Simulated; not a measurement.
Run report: CuI, Wannier-function calculation

CuI (4 atoms in the cell), computed with maximally localised Wannier functions of r2SCAN bands, plane waves, PAW, no spin polarisation.

The structure derives from an entry of the Crystallography Open Database. The geometry comes from this level: r2SCAN. It belongs to a series of runs on one base structure; here: anion s p.

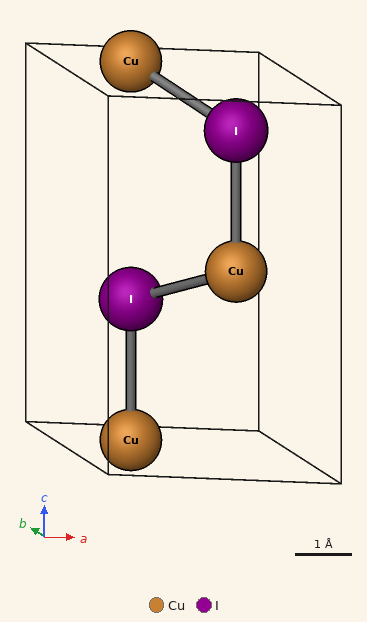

The structure as given in the input (ball-and-stick view of the cell of the calculation, seen slightly off an axis). An atom can appear more than once, as a periodic image.

### The input
```yaml
crystal:
  lattice:
    - [4.2469547059, 0.0, 0.0]
    - [-2.123477353, 3.677970664, 0.0]
    - [0.0, 0.0, 6.9996576868]
  atoms:
    - { symbol: Cu, position: [0.3333333333, 0.6666666667, 0.0064098744] }
    - { symbol: Cu, position: [0.6666666667, 0.3333333333, 0.5064098744] }
    - { symbol: I, position: [0.3333333333, 0.6666666667, 0.3785901256] }
    - { symbol: I, position: [0.6666666667, 0.3333333333, 0.8785901256] }
kpoints:
  mp_grid: { grid: [6, 6, 4] }
  band_path:
    path:
      - [[0.0, 0.0, 0.0], [0.5, 3.998427967619e-17, -5.952906526941e-37], [0.3333333333333, 0.3333333333333, -1.190581305388e-36], [0.0, 0.0, 0.0], [0.0, -1.158551369465e-53, 0.5], [0.5, 3.998427967619e-17, 0.5], [0.3333333333333, 0.3333333333333, 0.5], [0.0, -1.158551369465e-53, 0.5]]
      - [[0.5, 3.998427967619e-17, 0.5], [0.5, 3.998427967619e-17, -5.952906526941e-37]]
      - [[0.3333333333333, 0.3333333333333, 0.5], [0.3333333333333, 0.3333333333333, -1.190581305388e-36]]
    npoints: 10
hamiltonian:
  xc: r2scan
scf:
  occupations: { method: fixed }
  n_extra_bands: 6
output:
  forces: false
  stress: false
  eigenvalues: true
  wannier:
    kmesh: [6, 6, 2]
    projections: [{ species: I, l: s, shell: 5 }, { species: I, l: p, shell: 5 }]
    minimise: true
    write_hr: true
    conv_tol: 1.0e-08
    max_iter: 3000
  write_density: true
  write_potential: true
  elf: true
  volumetric_format: npy
```

### File wannier.win
```
! dft wannier90 interface
! projections by site (counted from 0) and shell: 2 5S, 3 5S, 2 5P, 3 5P
! states of the run's bands (counted from 1): 19-26
! their least projectability: 0.4346
num_bands = 8
num_wann  = 8
num_iter  = 2000
conv_tol = 1e-8
conv_window = 5
guiding_centres = true
shell_list = 2 1
write_hr = true

begin unit_cell_cart
Ang
        4.246954705881946   2.8867477793583063e-11                      0.0
      -2.1234773529659736       3.6779706640012013                      0.0
                      0.0                      0.0             6.9996576868
end unit_cell_cart

begin atoms_frac
Cu        0.3333333333333333       0.6666666666666666             0.0064098744
Cu        0.6666666666666666       0.3333333333333333             0.5064098744
I         0.3333333333333333       0.6666666666666666             0.3785901256
I         0.6666666666666666       0.3333333333333333             0.8785901256
end atoms_frac

mp_grid = 6 6 2
```

Machine: 4 threads of Arm Neoverse V1, 24 GiB of memory available, shared host.

Launch command:
```bash
dft run input.yaml --threads 4 --pin off --max-ram 3686MiB --backend cpu --events-out ev --progress --plain --runs-dir out
```

### Output
```
scf.n_extra_bands = 6 over 36 filled bands (N_el = 72.0): the run solves 42 bands
Engine: dft, aarch64-unknown-linux-gnu
Pseudopotentials: kind: paw
Pseudopotential: Cu, paw, valence charge 19, recommended cutoff 500 eV (meta_gga), Cu.paw
Pseudopotential: I, paw, valence charge 17, recommended cutoff 500 eV (meta_gga), I.paw
Functional definition: r2SCAN
  parameter k0 = 0.174
  parameter k1 = 0.065
  parameter a1 = 4.9479
  exchange = r2scan_x(k0 = k0, k1 = k1, a1 = a1)
  correlation = r2scan_c
Crystal: 4 atoms, lattice volume = 109.336 Å³
Basis set: ecut = 500 eV, 2779 PW (Γ), exchange–correlation on 128×128×216 points (64 copies of the dense FFT grid, shifted against one another)
Bands: 42, of which v1, the nominal top of the filled ones, is band 36 counted from 1 (35 counted from 0)
Symmetry: 12 space group operations
Space group: P63mc (ITA 186), of the structure as read, at distance tolerance 4.8e-5 Å
k-points: 21 of 144 (time reversal used)
Non-local potential: Cu, projectors of the file, l = 0: 3, l = 1: 2, l = 2: 3, l = 3: 1
Non-local potential: I, projectors of the file, l = 0: 2, l = 1: 2, l = 2: 2, l = 3: 2
PAW form: soft (Blöchl's): semilocal exchange-correlation on the pseudo side does not see the compensation charge
PAW frozen core: Cu, regenerated for the run's functional (the file was generated under x = pbe(κ = 0.804, μ = 0.2195149727645171), c = pbe(β = 0.06672455060314922))
PAW frozen core: I, regenerated for the run's functional (the file was generated under x = pbe(κ = 0.804, μ = 0.2195149727645171), c = pbe(β = 0.06672455060314922))
PAW one-centre angular grid: Cu, 590 points (default); XC on 160 Gauss nodes
PAW one-centre angular grid: I, 590 points (default); XC on 160 Gauss nodes
Initial density: superposition of atomic densities (neutral atoms: chi_scale 0, normalization atom), corrected by the library's trained network
Initial wavefunctions: pseudopotential atomic-orbital guess
Functional: x = r2scan, c = r2scan; τ floored in thin density (d = 2e-4 eV/Å³)
SCF iter   1: F=—  HF=-28319.334386 eV  |F-HF|=—  |Δ(HF+E_count)|=         —  Δρ=2.36e-2  dr2=3.58e-1  dr2_τ=2.20e-3  ethr=1.77e-3  ⟨swp⟩=5.0  Hψ=3022  notcnv=0  defer=80
preconditioner: auto → Resta (q_TF=auto, 2.545 Å⁻¹)  ε∞=6.6  [insulator: Δε(μ)=1.919 eV  Ē_g=9.042 eV  n_scr=34 (ndim 8)  ℏωp=21.3 eV  f_vac=0.170  ε∞_Penn≈6.6]
SCF iter   2: F=—  HF=-28319.321955 eV  |F-HF|=—  |Δ(HF+E_count)|=   1.24e-2  Δρ=1.14e-2  dr2=7.17e-2  dr2_τ=2.94e-3  ethr=4.97e-4  ⟨swp⟩=2.0  Hψ=1814  notcnv=0  defer=77
SCF iter   3: F=—  HF=-28319.283490 eV  |F-HF|=—  |Δ(HF+E_count)|=   3.85e-2  Δρ=4.90e-3  dr2=1.69e-2  dr2_τ=1.42e-4  ethr=9.96e-5  ⟨swp⟩=2.0  Hψ=1649  notcnv=0  defer=81
SCF iter   4: F=—  HF=-28319.280584 eV  |F-HF|=—  |Δ(HF+E_count)|=   2.91e-3  Δρ=5.98e-4  dr2=2.60e-4  dr2_τ=2.54e-5  ethr=2.35e-5  ⟨swp⟩=2.2  Hψ=1298  notcnv=0  defer=82
SCF iter   5: F=—  HF=-28319.280900 eV  |F-HF|=—  |Δ(HF+E_count)|=   3.16e-4  Δρ=2.12e-4  dr2=4.88e-5  dr2_τ=7.84e-7  ethr=3.62e-7  ⟨swp⟩=2.0  Hψ=1269  notcnv=0  defer=82
SCF iter   6: F=—  HF=-28319.280936 eV  |F-HF|=—  |Δ(HF+E_count)|=   3.66e-5  Δρ=1.06e-4  dr2=7.14e-6  dr2_τ=1.80e-7  ethr=6.78e-8  ⟨swp⟩=2.0  Hψ=1225  notcnv=0  defer=78
SCF iter   7: F=—  HF=-28319.280940 eV  |F-HF|=—  |Δ(HF+E_count)|=   4.09e-6  Δρ=1.69e-5  dr2=2.90e-7  dr2_τ=2.90e-9  ethr=9.91e-9  ⟨swp⟩=2.0  Hψ=1183  notcnv=0  defer=79
SCF iter   8: F=-28319.280941 eV  HF=-28319.280941 eV  |F-HF|=7.47e-9  |Δ(HF+E_count)|=   2.16e-7  Δρ=2.85e-6  dr2=1.16e-8  dr2_τ=1.52e-10  ethr=1.39e-10  ⟨swp⟩=11.7  Hψ=3597  notcnv=0
SCF 1 converged in 8 iterations: F = -28319.280941 eV  dr2 = 1.16e-8
  greatest PAW one-centre occupation: 1.000 electrons in one spin orbital (limit 2), on the Cu atom at site 1 (counted from 0), in its partial waves of l = 0
```

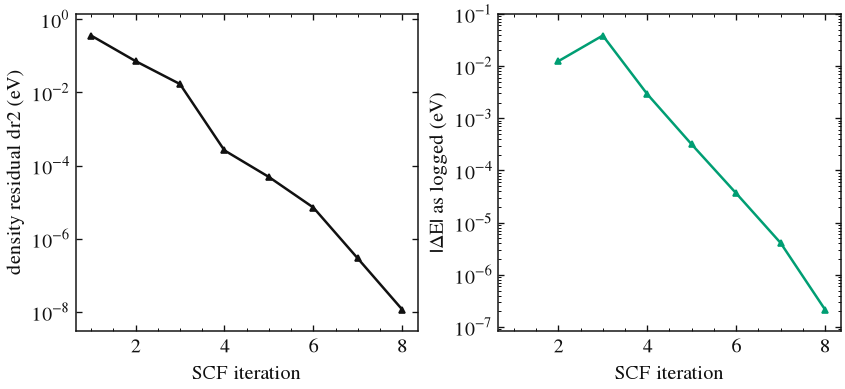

Convergence of the self-consistent field: density residual dr2 and size of the energy change against the SCF iteration. The residual falls at every step.

```
NSCF: frozen V_eff on 93 k-points
NSCF: frozen V_eff on 17 k-points
the Wannier pass solved 17 of the 72 points of its mesh, and has the states at the others by symmetry: states obtained by the crystal's operations at points that were solved too leave a residual of 6.36e-13 eV (read by the count's bands and the next), within 6.67e-6 eV
SCF converged after 8 iterations
Free energy (F): -28319.280941 eV
Harris-Foulkes:  -28319.280941 eV  (|F-HF|=7.47e-9)
Internal energy: -28319.280941 eV  (E = F + TS)
E sigma→0 (E₀):  -28319.280941 eV
Fermi energy:    8.250685 eV
--- Per-component energies (eV) ---
  E_band       = -1797.993771
  E_kinetic    = 978.375265
  E_local      = -15203.774389  (includes V_loc(G=0)·N_el)
  E_nonlocal   = 642.205126
  E_hartree    = 7082.134042
  E_xc         = -404.130824
  E_vxc        = -520.252905  (∫ρ·V_xc dr)
  E_paw        = -13063.295550  (= ΣΔE_a)
  E_vpaw       = -1891.946896  (= ΣTr[D̂ρ^β])
  E_aug_tail   = 0.000239  (compensation charges beyond the density's cutoff)
  E_vtau       = 33.123943  (kinetic-family band-sum trace: ∫τ·v_τ [+ j·A + Jᵃ·Aᵃ] dr)
  E_ewald      = -8350.338740
  E_core_change = -0.456110  (= ΣΔE_core)
  E_smearing   = -0.000000  (= −TS)
  E_closure    = 0.000000  (closes the sum)
  Σ components = -28319.280941   (vs F -28319.280941, Δ=0.00e0)
--- Band table (eV; the first three rows and the last of 21) ---
  k-point 0: bands = ["-107.0396", "-107.0396", "-62.9128", "-62.9128", "-62.9104", "-62.9104", "-62.9104", "-62.9104", "-38.5438", "-38.5438", "-38.5405", "-38.5405", "-38.5403", "-38.5403", "-38.5330", "-38.5330", "-38.5327", "-38.5327", "-6.3851", "-5.7816", "2.3055", "4.3499", "4.3966", "4.3966", "4.4005", "4.4005", "6.2766", "6.2766", "6.3798", "6.3798", "6.3913", "7.5137", "7.5137", "8.1708", "8.2507", "8.2507", "9.9655", "10.7203", "13.4804", "13.4804", "13.6102", "14.6808"]
  k-point 1: bands = ["-107.0396", "-107.0396", "-62.9128", "-62.9128", "-62.9104", "-62.9104", "-62.9104", "-62.9104", "-38.5438", "-38.5438", "-38.5405", "-38.5405", "-38.5403", "-38.5403", "-38.5329", "-38.5329", "-38.5328", "-38.5328", "-6.3061", "-5.8809", "2.5883", "4.0314", "4.3939", "4.3939", "4.3968", "4.3968", "6.2975", "6.2975", "6.3719", "6.3719", "6.5343", "7.6072", "7.6072", "7.6072", "8.1280", "8.1280", "10.7022", "10.8306", "13.3690", "13.5696", "13.5696", "14.3803"]
  k-point 2: bands = ["-107.0396", "-107.0396", "-62.9128", "-62.9128", "-62.9104", "-62.9104", "-62.9104", "-62.9104", "-38.5438", "-38.5438", "-38.5404", "-38.5404", "-38.5404", "-38.5404", "-38.5329", "-38.5329", "-38.5329", "-38.5329", "-6.1035", "-6.1035", "3.2906", "3.2906", "4.3922", "4.3922", "4.3922", "4.3922", "6.3410", "6.3410", "6.3410", "6.3410", "6.9465", "6.9465", "7.8534", "7.8534", "7.8534", "7.8534", "11.0661", "11.0661", "13.8847", "13.8847", "13.8847", "13.8847"]
  k-point 20: bands = ["-107.0395", "-107.0395", "-62.9128", "-62.9128", "-62.9104", "-62.9104", "-62.9104", "-62.9104", "-38.5434", "-38.5434", "-38.5404", "-38.5404", "-38.5403", "-38.5403", "-38.5327", "-38.5327", "-38.5327", "-38.5327", "-5.6086", "-5.6086", "2.6094", "2.6094", "3.5041", "3.5041", "4.4565", "4.4565", "6.2383", "6.2383", "6.3807", "6.3807", "6.5504", "6.5504", "6.6676", "6.6676", "7.1294", "7.1294", "11.8839", "11.8839", "13.5147", "13.5147", "14.5508", "14.5508"]
Wannier search: line search 1 of at most 3000: gauge-dependent spread (as the search counts it) 4.4049164 Å², largest recent change 8.0e-1 Å² and fall left 3.1e-1 Å² against conv_tol 1.0e-8 Å², 0 stops escaped
```

### File rho_z.tsv
```
# z_ang	rho[e/angstrom^3]
# format = dft-planar-average/11
# lattice	4.246954706	0.000000000	0.000000000
# lattice	-2.123477353	3.677970664	0.000000000
# lattice	0.000000000	0.000000000	6.999657687
# sites	4
# site	29	-0.000000000	2.451980443	0.044866927
# site	29	2.123477353	1.225990221	3.544695770
# site	53	-0.000000000	2.451980443	2.650001283
# site	53	2.123477353	1.225990221	6.149830126
0.000000	1.845470e0
0.129623	1.734907e0
0.259247	1.274742e0
0.388870	7.707796e-1
0.518493	4.211550e-1
0.648116	2.302685e-1
0.777740	1.360991e-1
0.907363	9.310675e-2
1.036986	7.642244e-2
1.166610	7.260078e-2
1.296233	7.740003e-2
1.425856	8.989981e-2
1.555479	1.100313e-1
1.685103	1.386533e-1
1.814726	1.756394e-1
1.944349	2.270242e-1
2.073973	3.261969e-1
2.203596	5.047209e-1
2.333219	7.360801e-1
2.462843	9.507693e-1
2.592466	1.083307e0
2.722089	1.104313e0
2.851712	1.032020e0
2.981336	9.345451e-1
3.110959	9.330168e-1
3.240582	1.149730e0
3.370206	1.551175e0
3.499829	1.845470e0
3.629452	1.734907e0
3.759075	1.274742e0
3.888699	7.707796e-1
4.018322	4.211550e-1
4.147945	2.302685e-1
4.277569	1.360991e-1
4.407192	9.310675e-2
4.536815	7.642244e-2
4.666438	7.260078e-2
4.796062	7.740003e-2
4.925685	8.989981e-2
5.055308	1.100313e-1
5.184932	1.386533e-1
5.314555	1.756394e-1
5.444178	2.270242e-1
5.573801	3.261969e-1
5.703425	5.047209e-1
5.833048	7.360801e-1
5.962671	9.507693e-1
6.092295	1.083307e0
6.221918	1.104313e0
6.351541	1.032020e0
6.481165	9.345451e-1
6.610788	9.330168e-1
6.740411	1.149730e0
6.870034	1.551175e0
```

### File wannier.spreads.toml
```
omega_i_ang2 = 14.302430186621223
omega_d_ang2 = 0.03861001570302191
omega_od_ang2 = 1.2355014925781318
omega_total_ang2 = 15.576541694902376
least_projectability = 0.43460236934663626
b_vectors_match_mmn = true
n_iter = 25
converged = true
rejected_fitted_steps = 2

[[wannier]]
r = [2.123477352914476, 1.2259902213634437, 5.381741410982825]
spread = 1.929651474473367

[[wannier]]
r = [0.000000000003678650525267814, 2.45198044268957, 1.881912567598167]
spread = 1.9296514745596305

[[wannier]]
r = [2.1234773529806703, 0.49685569127122586, 6.4210257335284195]
spread = 1.9528731241785877

[[wannier]]
r = [0.6314490258423876, 2.0874131776968388, 2.9211968901437406]
spread = 1.9528731242073665

[[wannier]]
r = [-0.6314490257951589, 2.087413177683371, 2.9211968901580736]
spread = 1.9528731242975166

[[wannier]]
r = [1.4920283271251742, 1.590557486414534, 6.421025733556203]
spread = 1.9528731243564579

[[wannier]]
r = [2.7549263786795013, 1.5905574864187453, 6.421025733534852]
spread = 1.9528731243628954

[[wannier]]
r = [-0.00000000008219410052631804, 3.181114972670017, 2.921196890172357]
spread = 1.952873124466791

[[curvature_check]]
after_line_search = 14
omega_tilde_before_ang2 = 2.5152413837300864
krylov_steps = 27
lowest_ritz_value_ang2 = -2.453295308008287
residual_ang2 = 1.1815327316295556e-16
settled = true
first_negative_step = 3
curvature_along_ang2 = -2.453239622173049
angle_rad = 0.9408719570390667
omega_tilde_after_ang2 = 1.6740511824111988
outcome = "escaped"

[[curvature_check]]
after_line_search = 25
omega_tilde_before_ang2 = 1.2741115082811536
krylov_steps = 29
lowest_ritz_value_ang2 = 1.957209071655365
residual_ang2 = 1.9466831994382588e-8
settled = true
outcome = "no-negative-curvature"
```

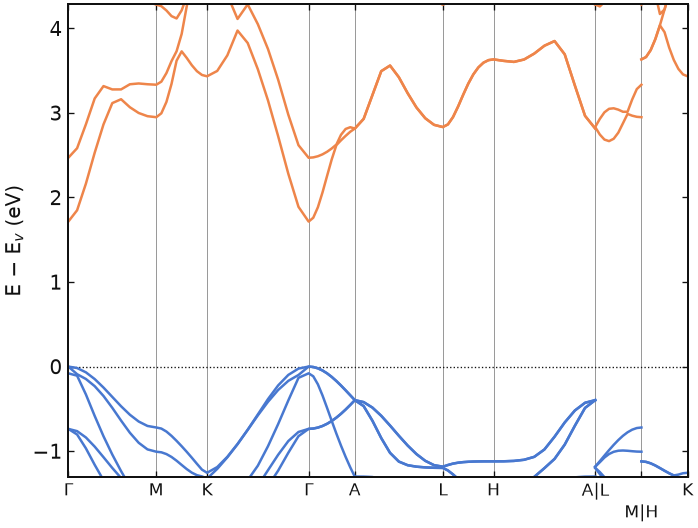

Band structure along Γ–M–K–Γ–A–L–H–A|L–M|H–K, with energies from the valence-band top. There is a gap of 1.71 eV on this path, direct, at Γ.

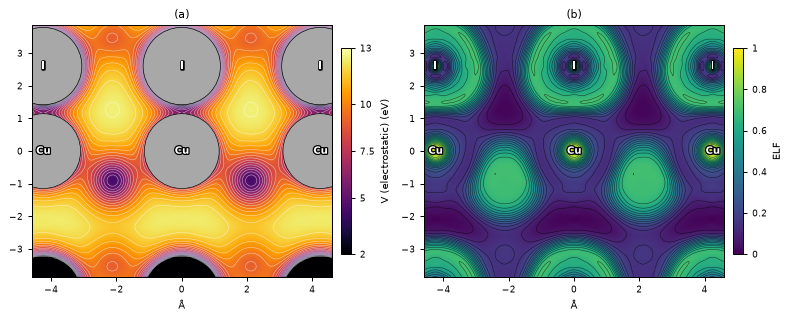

(a) electrostatic potential (local pseudopotential plus Hartree) felt by an electron; (b) ELF on the (010) plane of the conventional cell. Grey discs, where drawn, cover atomic cores. Atoms in the plane: Cu and I. Cu–I (2.61 Å): the ELF is about 0.55 at the midpoint. The strong features right at Cu lie inside the PAW spheres (semicore, d or f shells) and say nothing about bonding. Outside the cores the potential energy rises away from the atoms and is highest about 2.5 Å from the nearest atoms; outside the discs it spans about 10 eV, and its zero is arbitrary. The plotted fields are those of the smooth pseudo-waves, so they aren't physical inside the PAW spheres.

### Results in brief

| quantity | value |
| --- | --- |
| outcome | converged |
| space group (tolerance 0.01 Å) | P6₃mc (186) |
| electrons treated | 72 |
| free energy | −28319.2809 eV |
| total spread of the Wannier functions | 15.577 Å² |
| Fermi energy | 8.251 eV |
| gap on the k-point mesh | 1.71 eV |
| wall time | 19 s (CPU time 74 s) |
| peak memory | 0.77 GiB |

### Notes

Spin-orbit coupling is left out, which matters for I.
